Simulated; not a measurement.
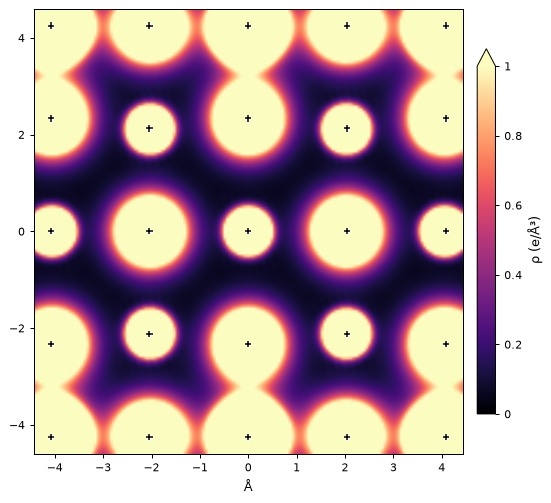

The valence pseudo-density on a plane through atoms (crosses mark nuclei in the plane).

Theory: DFT PBEsol, scalar-relativistic, plane waves, PAW.

Candidates:
A. Li3TaO4, a = 4.08 Å, b = 4.08 Å, c = 8.51 Å, α = 90.00°, β = 90.00°, γ = 90.00°. Space group I4/mmm; a cell that goes back to a database of computed crystals (as listed there, or changed since), not necessarily the ambient phase.
B. W, a = 3.15 Å, b = 3.15 Å, c = 3.15 Å, α = 90.00°, β = 90.00°, γ = 90.00°. Space group Im-3m.
C. MgO2, a = 3.17 Å, b = 3.17 Å, c = 10.37 Å, α = 90.00°, β = 90.00°, γ = 120.00°. Space group R-3m; a cell that goes back to a database of computed crystals (as listed there, or changed since), not necessarily the ambient phase.

Which system is this?

Candidate A: Li3TaO4 on the (100) plane of the conventional cell, which holds Li, Ta and O. Ta–O (1.92 Å): ρ is about 1.1 e/Å³ halfway. Li–O (2.04 Å): ρ is about 0.3 e/Å³ halfway.

Wall time of the runs: PBEsol cell relaxation (3 atoms), 18 s on 4 threads of Arm Neoverse N1; PBEsol single point (2 runs), 3.3 to 42 s each on 1 to 2 threads of Intel Xeon 6975P-C (Granite Rapids). The times give a sense of scale, and aren't a controlled comparison. The hosts were shared, and the program was a development build.
